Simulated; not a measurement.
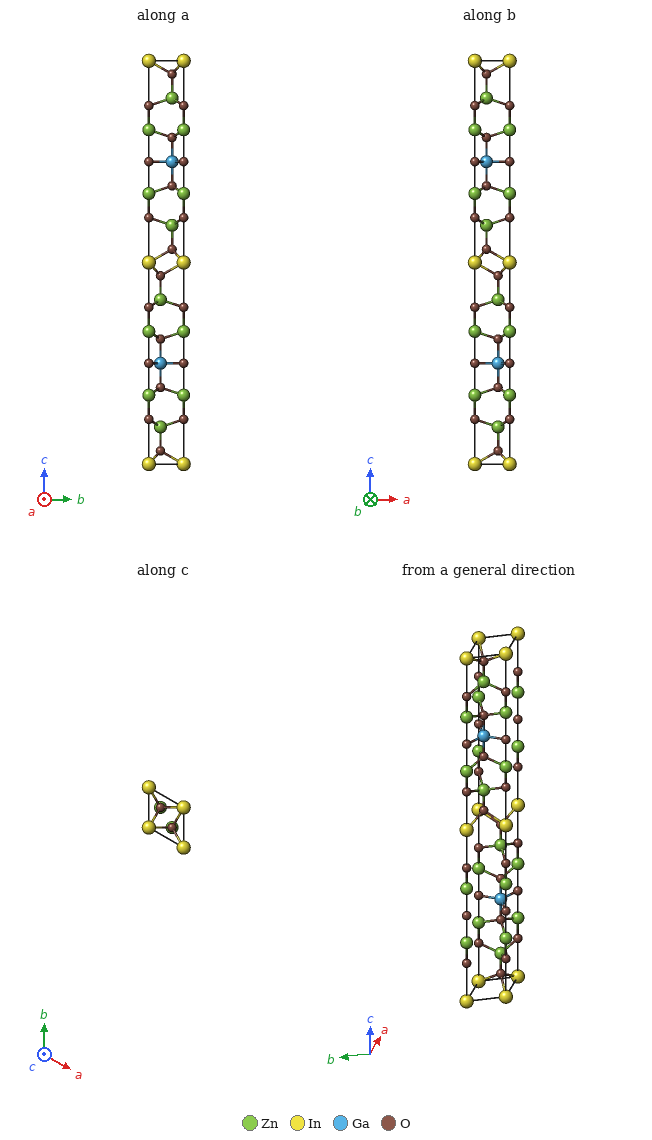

Figure: ball-and-stick view along the a axis, along the b axis, along the c axis and from a general direction. The conventional unit cell is drawn as a box.

**Formula?**

Zn4InGaO7. The cell holds 8 Zn, 2 In, 2 Ga, 14 O, counting shared atoms by their share.

**To which lattice type does it belong?**

Primitive hexagonal.

**What is the coordination of Ga?**

Each Ga has five O in a trigonal bipyramidal arrangement.

**Describe the environment of the Zn atoms.**

Each Zn has four O in a tetrahedral arrangement.

**In how many dimensions do the bonds extend?**

The bonds build a three-dimensional framework.

The cell started as a structure listed in the Materials Project. Earlier steps of the study may have refined or changed the cell and positions. It was run through an electronic-structure code as a DFT input.

Run time: the run behind this (26 atoms in its input) took 53 s of wall time on one thread of Intel Xeon Platinum 8259CL (Skylake/Cascade Lake). The host was shared, so the time is rough. The program was a development build.
